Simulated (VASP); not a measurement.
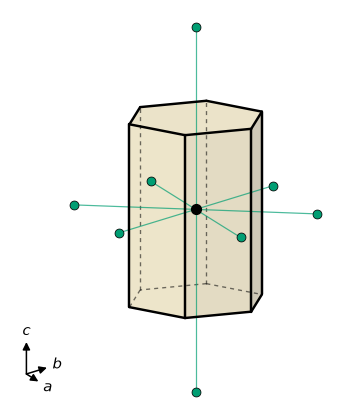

For PbI2, an entry of the Crystallography Open Database, as set up for an electronic-structure calculation: the Wigner–Seitz cell of the crystal's lattice, with lines to the lattice points that define its faces. All values are computed from the atomic coordinates in the standard setting (tolerance 0.002 Å).

a = 4.555 Å, b = 4.555 Å, c = 6.977 Å, α = 90.00°, β = 90.00°, γ = 120.00°; space group P-3m1 (No. 164).

**Which of Fedorov's five parallelohedra is it?**

A hexagonal prism: 8 faces (6 with 4 edges, 2 with 6 edges), 18 edges, 12 vertices. Its volume is that of the primitive cell, 125.4 Å³.

**Which lattice vectors do the faces bisect?**

| example | length (Å) | faces | edges of each | area (Å²) |
| --- | --- | --- | --- | --- |
| a + b | 4.55 | 6 | 4 | 18.3 |
| c | 6.98 | 2 | 6 | 18.0 |

Cost: the PBEsol single point behind this (3 atoms in its input) took 63 s of wall time on one MPI rank of Intel Xeon Platinum 8375C (Ice Lake). Command: `mpirun -np 1 vasp_std > vasp.out`. The host was shared with other jobs, which can slow a run.
